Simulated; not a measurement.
## MnS: single-point calculation (part 2 of 2)

MnS (2 atoms in the cell); DFT LDA, spin-orbit coupling, plane waves, PAW; cutoff 420 eV, 6×6×6 k-mesh, Gaussian smearing of 0.05 eV. The structure derives from an entry of the Crystallography Open Database. It belongs to a series of runs on one base structure; here: random orbitals: harmonics, high filling.

Geometry of the input (Å; fractional positions):
```
0.0000  2.6122  2.6122
2.6122  0.0000  2.6122
2.6122  2.6122  0.0000
Mn 0.0000  0.0000  0.0000
S  0.5000  0.5000  0.5000
```

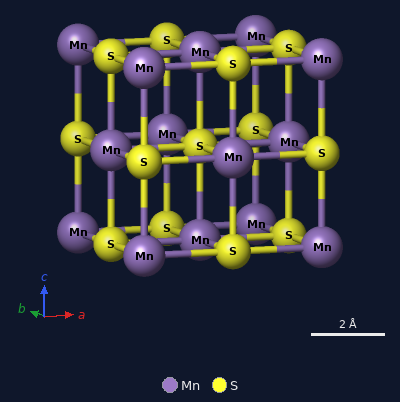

Fig. 1: The structure as given in the input (ball-and-stick view of the cell 4 times as large as that of the calculation, set on its symmetry axes, seen slightly off an axis).

## The program's output, continued
```
SCF iter   1: F=—  HF=-4709.226140 eV  |F-HF|=—  |Δ(HF+E_count)|=         —  Δρ=5.24e-2  dr2=6.77e-1  dr2_m=6.93e-2  ethr=3.10e-3  |M|=5.00e0 ∫|m|=5.04e0 μB  |m|>n=0.0e0 m-floor=0.0e0 τ_xc=0.0e0  β_m=1.00  ⟨swp⟩=7.7  Hψ=4948  notcnv=0  defer=5
preconditioner: auto → none  [insulator: Δε(μ)=1.401 eV  Ē_g=14.085 eV  σ=0.050 eV  W_gap=1.00  n_scr=14 (ndim 8)  ℏωp=22.4 eV  f_vac=0.000  D(μ)=0.00/eV (n_scr^D=0)  ε∞_Penn≈3.5]
SCF iter   2: F=—  HF=-4709.262951 eV  |F-HF|=—  |Δ(HF+E_count)|=   3.68e-2  Δρ=2.15e-2  dr2=1.23e-1  dr2_m=1.48e-3  ethr=3.10e-3  |M|=5.00e0 ∫|m|=5.05e0 μB  |m|>n=0.0e0 m-floor=0.0e0 τ_xc=1.5e-21  β_m=1.00  ⟨swp⟩=2.2  Hψ=1647  notcnv=0  defer=115
SCF iter   3: F=—  HF=-4709.297304 eV  |F-HF|=—  |Δ(HF+E_count)|=   3.44e-2  Δρ=7.37e-3  dr2=8.88e-3  dr2_m=1.71e-3  ethr=5.86e-4  |M|=5.00e0 ∫|m|=5.05e0 μB  |m|>n=0.0e0 m-floor=0.0e0 τ_xc=2.4e-21  β_m=1.00  ⟨swp⟩=2.8  Hψ=1652  notcnv=0  defer=115
SCF iter   4: F=—  HF=-4709.323130 eV  |F-HF|=—  |Δ(HF+E_count)|=   2.58e-2  Δρ=2.18e-3  dr2=7.48e-4  dr2_m=3.16e-5  ethr=4.23e-5  |M|=5.00e0 ∫|m|=5.06e0 μB  |m|>n=0.0e0 m-floor=0.0e0 τ_xc=3.3e-21  β_m=1.00  ⟨swp⟩=2.0  Hψ=1489  notcnv=0  defer=115
SCF iter   5: F=—  HF=-4709.329504 eV  |F-HF|=—  |Δ(HF+E_count)|=   6.37e-3  Δρ=2.60e-4  dr2=1.96e-5  dr2_m=5.50e-6  ethr=3.56e-6  |M|=5.00e0 ∫|m|=5.06e0 μB  |m|>n=0.0e0 m-floor=0.0e0 τ_xc=3.9e-21  β_m=1.00  ⟨swp⟩=2.1  Hψ=1411  notcnv=0  defer=115
SCF iter   6: F=—  HF=-4709.332786 eV  |F-HF|=—  |Δ(HF+E_count)|=   3.28e-3  Δρ=2.27e-4  dr2=4.41e-6  dr2_m=4.23e-6  ethr=9.35e-8  |M|=5.00e0 ∫|m|=5.06e0 μB  |m|>n=0.0e0 m-floor=0.0e0 τ_xc=3.8e-21  β_m=0.30  ⟨swp⟩=2.9  Hψ=1603  notcnv=0  defer=115
Mixer restart at iter 6: flushing history
spin-set hold released at iteration 6 (site moments contracting): the magnetisation degrees of freedom join the quasi-Newton model from the next iteration; the mixer history was flushed
SCF iter   7: F=—  HF=-4709.334280 eV  |F-HF|=—  |Δ(HF+E_count)|=   1.49e-3  Δρ=3.07e-4  dr2=3.14e-6  dr2_m=7.73e-6  ethr=2.10e-8  |M|=5.00e0 ∫|m|=5.06e0 μB  |m|>n=0.0e0 m-floor=0.0e0 τ_xc=4.1e-21  β_m=0.65  ⟨swp⟩=2.1  Hψ=1407  notcnv=0  defer=115
SCF iter   8: F=—  HF=-4709.335779 eV  |F-HF|=—  |Δ(HF+E_count)|=   1.50e-3  Δρ=1.52e-4  dr2=4.83e-7  dr2_m=1.89e-6  ethr=1.50e-8  |M|=5.00e0 ∫|m|=5.06e0 μB  |m|>n=0.0e0 m-floor=0.0e0 τ_xc=4.3e-21  β_m=0.75  ⟨swp⟩=3.0  Hψ=2005  notcnv=0  defer=115
SCF iter   9: F=—  HF=-4709.335780 eV  |F-HF|=—  |Δ(HF+E_count)|=   4.60e-7  Δρ=7.11e-5  dr2=2.58e-7  dr2_m=4.13e-7  ethr=2.30e-9  |M|=5.00e0 ∫|m|=5.06e0 μB  |m|>n=0.0e0 m-floor=0.0e0 τ_xc=4.4e-21  β_m=0.88  ⟨swp⟩=2.6  Hψ=1478  notcnv=0  defer=115
SCF iter  10: F=—  HF=-4709.335780 eV  |F-HF|=—  |Δ(HF+E_count)|=   2.20e-7  Δρ=5.14e-5  dr2=6.26e-7  dr2_m=5.32e-8  ethr=1.23e-9  |M|=5.00e0 ∫|m|=5.06e0 μB  |m|>n=0.0e0 m-floor=0.0e0 τ_xc=4.5e-21  β_m=0.68  ⟨swp⟩=2.9  Hψ=1555  notcnv=0  defer=115
SCF iter  11: F=—  HF=-4709.335780 eV  |F-HF|=—  |Δ(HF+E_count)|=   3.02e-7  Δρ=2.16e-6  dr2=2.65e-9  dr2_m=5.49e-12  ethr=1.23e-9  |M|=5.00e0 ∫|m|=5.06e0 μB  |m|>n=0.0e0 m-floor=0.0e0 τ_xc=4.3e-21  β_m=0.57  ⟨swp⟩=2.9  Hψ=1534  notcnv=0  defer=115
SCF iter  12: F=—  HF=-4709.335780 eV  |F-HF|=—  |Δ(HF+E_count)|=   1.87e-9  Δρ=2.24e-7  dr2=4.52e-12  dr2_m=4.16e-12  ethr=1.26e-11  |M|=5.00e0 ∫|m|=5.06e0 μB  |m|>n=0.0e0 m-floor=0.0e0 τ_xc=4.4e-21  β_m=0.76  ⟨swp⟩=3.3  Hψ=1357  notcnv=0  defer=115
SCF iter  13: F=—  HF=-4709.335780 eV  |F-HF|=—  |Δ(HF+E_count)|=    0.00e0  Δρ=6.81e-8  dr2=3.37e-13  dr2_m=3.84e-13  ethr=1.00e-12  |M|=5.00e0 ∫|m|=5.06e0 μB  |m|>n=0.0e0 m-floor=0.0e0 τ_xc=4.4e-21  β_m=0.76  ⟨swp⟩=1.9  Hψ=934  notcnv=0  defer=115
Mixer restart at iter 13: flushing history
SCF iter  14: F=—  HF=-4711.472031 eV  |F-HF|=—  |Δ(HF+E_count)|=         —  Δρ=7.65e-2  dr2=1.40e0  dr2_m=4.78e-1  ethr=1.00e-12  |M|=4.44e0 ∫|m|=4.44e0 μB  |m|>n=0.0e0 m-floor=0.0e0 τ_xc=4.5e-21  β_m=0.76  ⟨swp⟩=8.5  Hψ=5949  notcnv=0  defer=83
SCF iter  15: F=—  HF=-4712.674041 eV  |F-HF|=—  |Δ(HF+E_count)|=    1.20e0  Δρ=1.21e-1  dr2=5.64e0  dr2_m=1.58e-1  ethr=1.00e-12  |M|=4.69e0 ∫|m|=4.69e0 μB  |m|>n=0.0e0 m-floor=0.0e0 τ_xc=1.2e-19  β_m=0.01  ⟨swp⟩=9.1  Hψ=6946  notcnv=0  defer=68  recentre
SCF iter  16: F=—  HF=-4711.469111 eV  |F-HF|=—  |Δ(HF+E_count)|=    1.20e0  Δρ=7.58e-2  dr2=1.38e0  dr2_m=4.70e-1  ethr=1.00e-12  |M|=4.44e0 ∫|m|=4.44e0 μB  |m|>n=0.0e0 m-floor=0.0e0 τ_xc=5.7e-21  β_m=0.00  ⟨swp⟩=8.7  Hψ=6470  notcnv=0  defer=93
SCF iter  17: F=—  HF=-4711.460779 eV  |F-HF|=—  |Δ(HF+E_count)|=   8.33e-3  Δρ=7.57e-2  dr2=1.34e0  dr2_m=4.69e-1  ethr=1.00e-12  |M|=4.44e0 ∫|m|=4.44e0 μB  |m|>n=0.0e0 m-floor=0.0e0 τ_xc=6.1e-21  β_m=0.00  ⟨swp⟩=5.4  Hψ=3432  notcnv=0  defer=87
SCF iter  18: F=—  HF=-4711.458205 eV  |F-HF|=—  |Δ(HF+E_count)|=   2.57e-3  Δρ=7.56e-2  dr2=1.30e0  dr2_m=4.68e-1  ethr=1.00e-12  |M|=4.44e0 ∫|m|=4.44e0 μB  |m|>n=0.0e0 m-floor=0.0e0 τ_xc=9.8e-21  β_m=0.01  ⟨swp⟩=6.0  Hψ=4076  notcnv=0  defer=87
SCF iter  19: F=—  HF=-4711.409413 eV  |F-HF|=—  |Δ(HF+E_count)|=   4.88e-2  Δρ=7.31e-2  dr2=1.12e0  dr2_m=4.37e-1  ethr=1.00e-12  |M|=4.44e0 ∫|m|=4.44e0 μB  |m|>n=0.0e0 m-floor=0.0e0 τ_xc=5.9e-21  β_m=0.01  ⟨swp⟩=6.3  Hψ=3934  notcnv=0  defer=87
SCF iter  20: F=—  HF=-4711.350576 eV  |F-HF|=—  |Δ(HF+E_count)|=   5.88e-2  Δρ=6.80e-2  dr2=8.56e-1  dr2_m=3.78e-1  ethr=1.00e-12  |M|=4.44e0 ∫|m|=4.44e0 μB  |m|>n=0.0e0 m-floor=0.0e0 τ_xc=5.9e-20  β_m=0.02  ⟨swp⟩=7.0  Hψ=4208  notcnv=0  defer=87
SCF iter  21: F=—  HF=-4711.221995 eV  |F-HF|=—  |Δ(HF+E_count)|=   1.29e-1  Δρ=4.88e-2  dr2=4.27e-2  dr2_m=1.94e-1  ethr=1.00e-12  |M|=4.65e0 ∫|m|=4.65e0 μB  |m|>n=0.0e0 m-floor=0.0e0 τ_xc=5.6e-20  β_m=0.33  ⟨swp⟩=7.9  Hψ=5020  notcnv=0  defer=88
SCF iter  22: F=—  HF=-4711.241172 eV  |F-HF|=—  |Δ(HF+E_count)|=   1.92e-2  Δρ=3.58e-2  dr2=1.29e-2  dr2_m=1.05e-1  ethr=1.00e-12  |M|=4.63e0 ∫|m|=4.63e0 μB  |m|>n=0.0e0 m-floor=0.0e0 τ_xc=7.6e-20  β_m=0.63  ⟨swp⟩=7.0  Hψ=4208  notcnv=0  defer=86
SCF iter  23: F=—  HF=-4711.264548 eV  |F-HF|=—  |Δ(HF+E_count)|=   2.34e-2  Δρ=7.18e-3  dr2=3.43e-3  dr2_m=4.21e-3  ethr=1.00e-12  |M|=4.58e0 ∫|m|=4.58e0 μB  |m|>n=0.0e0 m-floor=0.0e0 τ_xc=2.6e-19  β_m=0.81  ⟨swp⟩=6.9  Hψ=4109  notcnv=0  defer=86
SCF iter  24: F=—  HF=-4711.265293 eV  |F-HF|=—  |Δ(HF+E_count)|=   7.45e-4  Δρ=5.42e-4  dr2=5.67e-5  dr2_m=2.40e-5  ethr=1.00e-12  |M|=4.56e0 ∫|m|=4.56e0 μB  |m|>n=0.0e0 m-floor=0.0e0 τ_xc=3.0e-19  β_m=0.91  ⟨swp⟩=6.2  Hψ=4104  notcnv=0  defer=84
SCF iter  25: F=—  HF=-4711.265296 eV  |F-HF|=—  |Δ(HF+E_count)|=   3.26e-6  Δρ=1.19e-4  dr2=2.89e-6  dr2_m=1.15e-6  ethr=1.00e-12  |M|=4.56e0 ∫|m|=4.56e0 μB  |m|>n=0.0e0 m-floor=0.0e0 τ_xc=3.0e-19  β_m=0.95  ⟨swp⟩=4.9  Hψ=2955  notcnv=0  defer=84
SCF iter  26: F=-4711.265297 eV  HF=-4711.265297 eV  |F-HF|=1.10e-9  |Δ(HF+E_count)|=   6.52e-7  Δρ=1.29e-5  dr2=7.72e-9  dr2_m=1.36e-8  ethr=1.00e-12  |M|=4.56e0 ∫|m|=4.56e0 μB  |m|>n=0.0e0 m-floor=0.0e0 τ_xc=2.9e-19  ⟨swp⟩=9.9  Hψ=6502  notcnv=0
SCF 1 converged in 26 iterations: F = -4711.265297 eV  dr2 = 7.72e-9
  greatest PAW one-centre occupation: 1.001 electrons in one spin orbital (limit 2), on the Mn atom at site 0 (counted from 0), in its partial waves of l = 1
SCF converged after 26 iterations
Magnetization: |M| = 4.5607 μB,  M = (+0.0000, -0.0000, +4.5607) μB
Absolute magnetization: 4.5607 μB (∫|m|, with the PAW one-centre terms)
  site 0: m = (-0.0000, -0.0000, +4.0830) μB, |m| = 4.0830 μB  (R = 1.08 Å)
  site 1: m = (+0.0000, -0.0000, +0.1334) μB, |m| = 0.1334 μB  (R = 1.08 Å)
Free energy (F): -4711.265297 eV
Harris-Foulkes:  -4711.265297 eV  (|F-HF|=1.10e-9)
Internal energy: -4711.262620 eV  (E = F + TS)
E sigma→0 (E₀):  -4711.263959 eV
Entropy (-TS):   -0.002676 eV (-1.338 meV/atom)
Fermi energy:    9.867488 eV
--- Per-component energies (eV) ---
  E_band       = -302.208657
  E_kinetic    = 405.738123
  E_local      = -2469.004202  (includes V_loc(G=0)·N_el)
  E_nonlocal   = 284.954495
  E_hartree    = 1009.141426
  E_xc         = -205.668795
  E_vxc        = -228.522827  (∫ρ·V_xc dr)
  E_paw        = -1817.559726  (= ΣΔE_a)
  E_vpaw       = -313.655129  (= ΣTr[D̂ρ^β])
  E_aug_tail   = -0.000009  (compensation charges beyond the density's cutoff)
  E_ewald      = -1919.402845
  E_core_change = 0.538913  (= ΣΔE_core)
  E_smearing   = -0.002676  (= −TS)
  E_closure    = -0.000000  (closes the sum)
  Σ components = -4711.265297   (vs F -4711.265297, Δ=0.00e0)
--- Hubbard shell moments (per corrected site; Tr N, ν in electrons; μ in μ_B) ---
  shell 0: Tr N=5.4842  μ_S=(+0.0000, -0.0000, +4.2540)  μ_L=(+0.0000, -0.0000, +0.0156)  μ=(+0.0000, -0.0000, +4.2696)  ν=0.0356 along (+0.000, +0.000, +1.000)
--- Specified on-site occupations, and those of the state reported ---
  electrons in the specified blocks: 4.9500 specified, 5.4842 found
  site 0 (l=d): largest change of an orbital's occupation 0.1303; electrons 4.9500 specified, 5.4842 found; spectral distance 0.2419
--- Forces (eV/Å), atoms counted from 1 ---
  atom   1  Mn    -0.00000000     0.00000000     0.00000000
  atom   2  S      0.00000000    -0.00000000     0.00000000
  max |Σ_I F_I| component: 1.95e-18 eV/Å
--- Stress (GPa, compression-positive) ---
      -12.242433       0.000000       0.000000
        0.000000     -12.242433       0.000000
        0.000000       0.000000     -12.232607
  P = ⅓ Tr σ = -12.2392 GPa (-122.392 kbar)
--- Band table (eV; the first three rows and the last of 30) ---
  k-point 0: bands = ["-71.1430", "-66.8338", "-40.7580", "-40.3478", "-39.8289", "-36.3833", "-35.9804", "-35.6368", "-4.6333", "-4.3139", "6.6685", "6.6694", "6.7117", "6.7604", "6.7819", "7.9464", "7.9803", "8.0274", "8.2348", "8.2688", "8.2965", "9.9483", "9.9550", "9.9831", "10.0817", "10.0918", "11.4267", "12.2618", "18.3494", "18.3564"]
  k-point 1: bands = ["-71.1429", "-66.8337", "-40.7588", "-40.3487", "-39.8298", "-36.3844", "-35.9816", "-35.6380", "-4.3626", "-4.0540", "5.7733", "6.0732", "6.0819", "6.5898", "6.8198", "6.8234", "7.4007", "7.5691", "7.5927", "8.7907", "8.8108", "10.1764", "10.1809", "10.2646", "10.9545", "10.9635", "12.8047", "13.6113", "16.8756", "17.7993"]
  k-point 2: bands = ["-71.1427", "-66.8334", "-40.7605", "-40.3504", "-39.8317", "-36.3867", "-35.9840", "-35.6404", "-3.7097", "-3.4345", "3.7897", "4.4545", "5.3662", "5.3676", "6.8010", "6.8212", "7.0794", "7.0810", "7.4587", "9.8407", "9.8520", "10.6293", "10.6384", "10.6853", "12.2388", "12.2436", "13.1055", "13.9258", "15.9934", "16.0319"]
  k-point 29: bands = ["-71.1424", "-66.8330", "-40.7610", "-40.3551", "-39.8322", "-36.3875", "-35.9905", "-35.6412", "-3.1827", "-2.8938", "3.9810", "4.3887", "6.1484", "6.3678", "6.4356", "6.7190", "6.7868", "7.0171", "7.3341", "7.3836", "7.7880", "8.9033", "10.4992", "10.6448", "11.1205", "11.1661", "11.2916", "11.9526", "15.3074", "16.9183"]
Occupation matrices written to [file]
--- Löwdin populations: 2 sites ---
  site symbol       q [e]
     0     Mn     14.0637
     1      S      6.7783
  spilling = 0.007524 (of n_electrons = 21.000000)
--- Occupation matrices: 1 shell (run DFT+U table (all-electron-ortho-atomic); ε = 2.00e-2, provisional) ---
  Mn0 d_3D: site group Oh (m-3m)
  Mn0 d_3D spinor Tr n = 5.4842  λ = 0.104 0.105 0.107 0.149 0.150 0.943 0.943 0.995 0.995 0.995  [3× xz 0.33 (T2g 1.00) G3/2g(0.66) | 2× z2 0.50 (Eg 1.00) G3/2g(1.00) | 2× x2-y2 0.50 (Eg 1.00) G3/2g(1.00) | 3× xz 0.33 (T2g 1.00) G3/2g(0.67)]
  specified occupation → Mn0 d_3D spinor: matrix, ‖Δ‖_F = 0.2448, Tr Δ = -0.5342, displaced = 0.3246, d_λ = 0.2419; orbital distance = 0.0420
  Tr n, λ and their labels are of the run-group-symmetrised matrices; stabiliser: 16 of 96 elements of G0×{1,Θ} (closed), max defect 2.6e-15 at τ = 4.2e-3
```

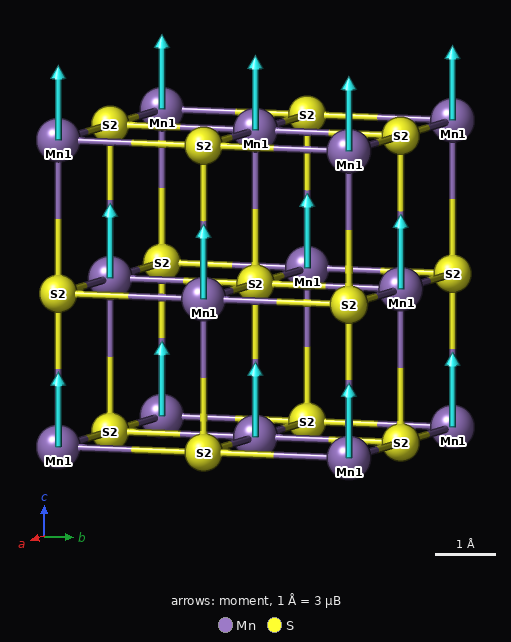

Fig. 2: Magnetic moments of the sites as teal arrows (ball-and-stick view of the cell 4 times as large as that of the calculation, set on its symmetry axes, seen slightly off an axis; atoms are numbered from 1 in the order of the input); small moments hardly show. Site moments: Mn1 (3.88 μB); S2 (0.20 μB). They are counted near the atoms and needn't add up to the moment of the cell.

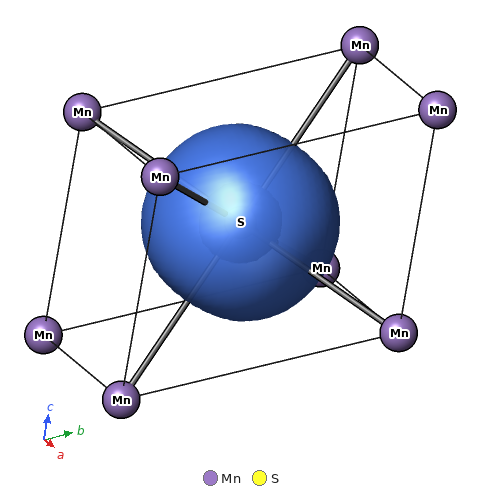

Fig. 3: Isosurface of the electron localisation function at 0.65 (blue), seen slightly off an axis. Core shells and regions of very low density are left out. Sticks mark near contacts. The outline is the calculation cell. Along the contacts the grid gives the following. Mn–S (2.61 Å): the ELF is about 0.35 at the midpoint (no shared pair; the contact is polar). In a PAW calculation such maps are meaningful between the atoms, not at the nuclei.

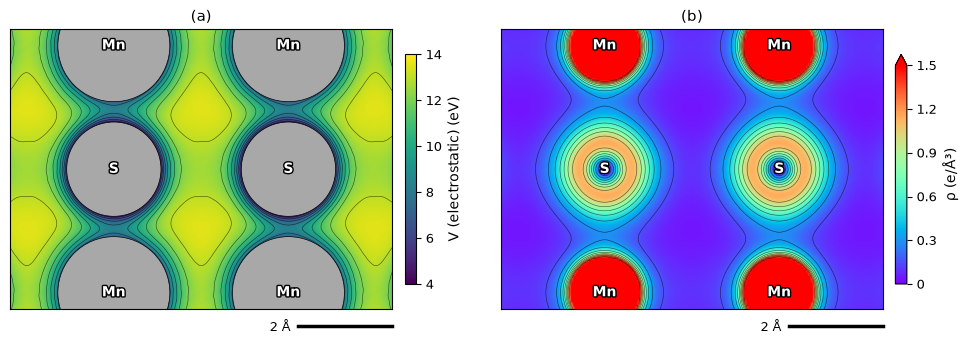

Fig. 4: (a) electrostatic potential energy of an electron; (b) valence charge density (pseudo) on the (11̄0) plane of the calculation cell. Grey discs, where drawn, cover atomic cores. The section cuts through Mn and S sites. Mn–S (2.61 Å): ρ is about 0.31 e/Å³ halfway. Away from the nuclei the density in this plane falls to 0.04 e/Å³ at its lowest. Outside the cores the potential energy rises away from the atoms and is highest about 2.2 Å from the nearest atoms; outside the discs it spans about 9 eV, and its zero is arbitrary.

## Summary

- outcome: converged
- space group (tolerance 0.01 Å): Fm-3m (225)
- electrons treated: 21
- free energy: −4711.2653 eV
- Fermi energy: 9.867 eV
- gap on the k-point mesh: none (metallic)
- net moment of the cell: 4.56 μB
- integrated absolute moment: 4.56 μB
- pressure: −12.24 GPa
- largest force (length of the vector): under 0.001 eV/Å
- hardware: 2 threads of Intel Xeon (Granite Rapids), 64 GiB of memory available, shared host
- wall time: 15 s (CPU time 28 s)
- peak memory: 0.49 GiB

Warnings of the run: the SCF threshold is looser than advised for the printed stress. The cell is under a tension of 12.2 GPa at this level, so it is not at its volume of zero pressure.
